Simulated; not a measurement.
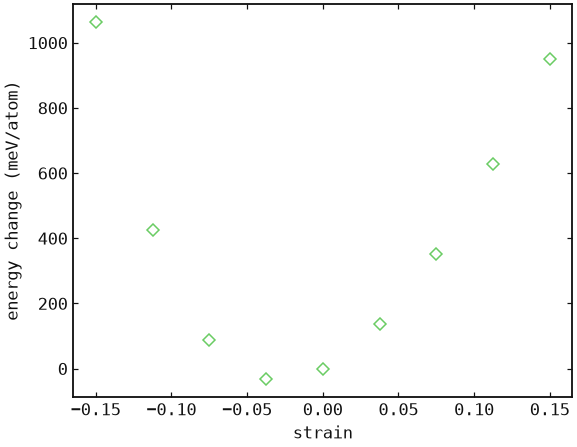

The plot gives the computed energy change against strain for Mo, space group Fm-3m (No. 225).

The given structure:
```xyz
1
Lattice="0.0000 2.0150 2.0150 2.0150 0.0000 2.0150 2.0150 2.0150 0.0000" Properties=species:S:1:pos:R:3 pbc="T T T"
Mo    0.0000    0.0000    0.0000
```

Method: homogeneous strain of a crystal along one Voigt pattern with engineering shear, fractional coordinates fixed, by plane-wave density functional theory with PAW datasets, free energies less that of the undisturbed cell, pressure positive in compression; scalar-relativistic. Level: PBEsol, no spin polarisation.

- wave cutoff: 420 eV
- k mesh: 20×20×20
- occupations: Gaussian
- smearing width: 0.15 eV
- k shift: (0, 0, 0) (mesh steps)
- start: as given
- strain pattern: (1, 1, 0, 0, 0, 0) (xx yy zz yz xz xy with engineering shear)

From this curve and the settings, what does the calculation give for the tensile stress summed over the strain pattern and pressure at the same points?

The tensile stress summed over the strain pattern rises from −251 GPa at strain −0.1500 to 78 GPa at 0.1500, and changes sign near −0.027. The pressure falls from 125 GPa at strain −0.1500 to −43 GPa at 0.1500, and changes sign near −0.024.

```
 strain  tensile stress summed over the strain pattern (GPa)  pressure (GPa)
-0.1500                                                 -251             125
-0.1125                                                 -139              71
-0.0750                                                  -61              33
-0.0375                                                   -9               7
 0.0000                                                   24             -12
 0.0375                                                   45             -25
 0.0750                                                   60             -34
 0.1125                                                   71             -40
 0.1500                                                   78             -43
```

Caveats: reference crystal is not relaxed.

Run times: 9 of the runs behind this (PBEsol single point) needed 2 to 6.5 s of wall time each (median 5.4 s), on one thread (processor not recorded). The program was a development build.
